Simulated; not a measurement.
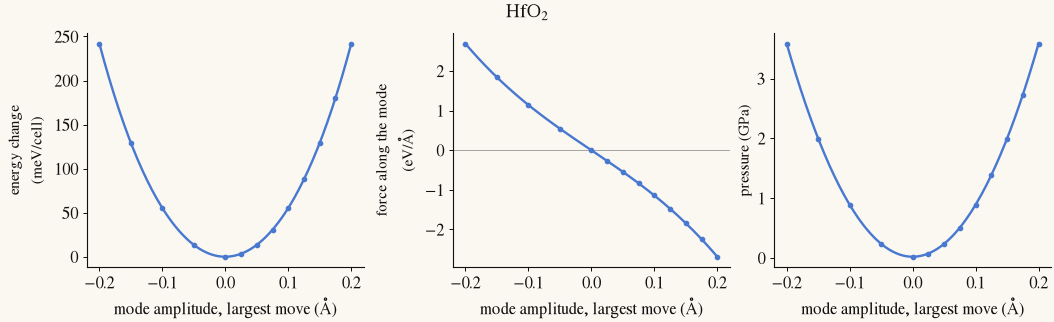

Computed with an electronic-structure code: a normal mode of the cell frozen into a crystal at growing amplitude, by plane-wave density functional theory with PAW datasets, free energies less that of the undisturbed cell, pressure positive in compression; scalar-relativistic. Level: r2SCAN, no spin polarisation.

| setting | value |
| --- | --- |
| wave cutoff | 500 eV |
| k mesh | 6×6×8 |
| occupations | Gaussian |
| smearing width | 0.05 eV |
| k shift | (0, 0, 0) (mesh steps) |
| start | relaxed |

The given structure:
```yaml
crystal:
  lattice:
    - [0.00000, -2.52916, -2.52916]
    - [-2.52916, 0.00000, -2.52916]
    - [2.52916, 2.52916, -5.05832]
  atoms:
    - { symbol: Hf, position: [0.50000, 0.50000, 0.50000] }
    - { symbol: Hf, position: [0.00000, 0.00000, 0.00000] }
    - { symbol: O, position: [0.12500, 0.12500, 0.62500] }
    - { symbol: O, position: [0.62500, 0.62500, 0.12500] }
    - { symbol: O, position: [0.37500, 0.37500, 0.87500] }
    - { symbol: O, position: [0.87500, 0.87500, 0.37500] }
```

Displacement pattern for amplitude 1 (x, y, z for each atom, in the order of the cell):
| atom | x | y | z |
| --- | --- | --- | --- |
| Hf1 | −0.41 | −0.41 | −0.82 |
| Hf2 | 0.41 | 0.41 | 0.82 |
| O3 | −0.05 | −0.05 | −0.10 |
| O4 | 0.05 | 0.05 | 0.10 |
| O5 | 0.05 | 0.05 | 0.10 |
| O6 | −0.05 | −0.05 | −0.10 |

**Figure.** Energy change, force along the mode and pressure against mode amplitude for HfO₂, space group Fm-3m (No. 225).

The points at mode amplitude −0.15, −0.05, 0.1 and 0.2 follow from computed ones by symmetry.

The energy rises on both sides of the starting structure, which is therefore a minimum along this path. The energy change is 241.8 meV/cell at mode amplitude −0.200 Å and 241.8 meV/cell at 0.200 Å; the lowest computed point is at mode amplitude 0.000 Å (0.0 meV/cell), in a single well. The force along the mode falls from 2.69 eV/Å at mode amplitude −0.200 Å to −2.69 eV/Å at 0.200 Å, and changes sign near 0.000 Å. The pressure goes from 3.582 GPa at mode amplitude −0.200 Å to 3.582 GPa at 0.200 Å, not monotonically, with a low of 0.021 GPa at 0.000 Å. The harmonic force constant k (E = k x²/2 near the start) is 10.7 eV/Å².

Timing: 9 of the runs behind this (r2SCAN single point; inputs of 6 atoms) took 11 to 19 s of wall time each (median 13 s), on 2 threads of virtual AMD Turin (Zen 5). Launch command: `dft run input.yaml --threads 2 --pin off --max-ram 5120MiB --backend cpu --events-out ev --progress --plain --runs-dir out`. The hosts were shared, and the program was a development build.
